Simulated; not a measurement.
Ca

The calculation's input:

```
crystal:
  lattice:
    - [1.9972168119, -3.4401728064, 0.0]
    - [1.9972168119, 3.4401728064, 0.0]
    - [0.0, 0.0, 6.5947677699]
  atoms:
    - { symbol: Ca, position: [0.1644134, 0.8355866, 0.75] }
    - { symbol: Ca, position: [0.8355866, 0.1644134, 0.25] }
hamiltonian:
  xc: pbe
  pseudopotentials: { kind: paw }
kpoints:
  mp_grid: { grid: [8, 8, 4] }
scf:
  occupations: { method: fermi_dirac, width: 0.05 }
output:
  forces: true
  stress: true
  eigenvalues: true
  write_density: true
  write_potential: true
  elf: true
  volumetric_format: npy
```

Command:

```sh
dft run input.yaml --threads 2 --pin off --max-ram 5120MiB --backend cpu --events-out ev --progress --plain --runs-dir out
```

Below, planes, directions and counts refer to the conventional cell (a = 3.99 Å, b = 6.88 Å, c = 6.59 Å, α = 90.00°, β = 90.00°, γ = 90.00°).

Space group Cmcm; a cell that goes back to a database of computed crystals (as listed there, or changed since), not necessarily the ambient phase.

These are results of Kohn-Sham DFT of a periodic cell, PBE, built-in PAW, not measurements.

What can the converged valence pseudo-density and electron localisation function tell about the bonding?

Answer. Ca–Ca (3.99 Å): ρ is about 0.05 e/Å³ halfway; the ELF is about 0.40 at the midpoint: no localised pair shows between them.

Metal or insulator at this level of theory?

Answer. It is gapless in this calculation (a metal or semimetal).

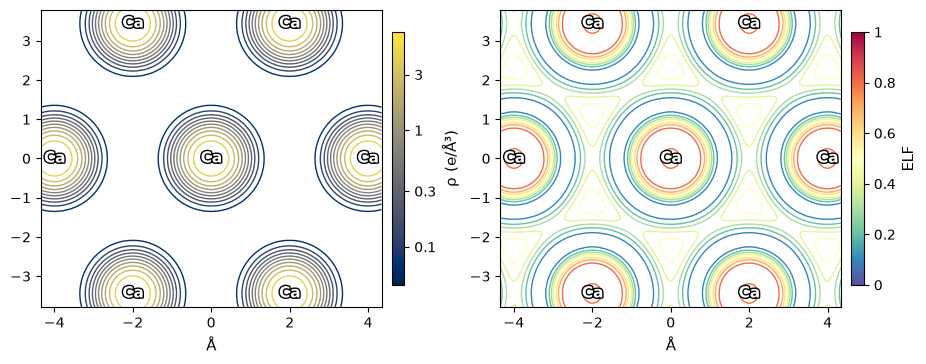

Computed valence pseudo-density and electron localisation function on the (001) plane of the conventional cell, in this order. 

The density is the valence pseudo-density of a PAW calculation; it isn't the true density close to the nuclei.

Time and hardware: the PBE single point behind this (2 atoms in its input) took 2.6 s of wall time on 2 threads of Arm Neoverse V1, with a peak memory of 0.36 GiB. The host was shared with other jobs. The program was a development build.
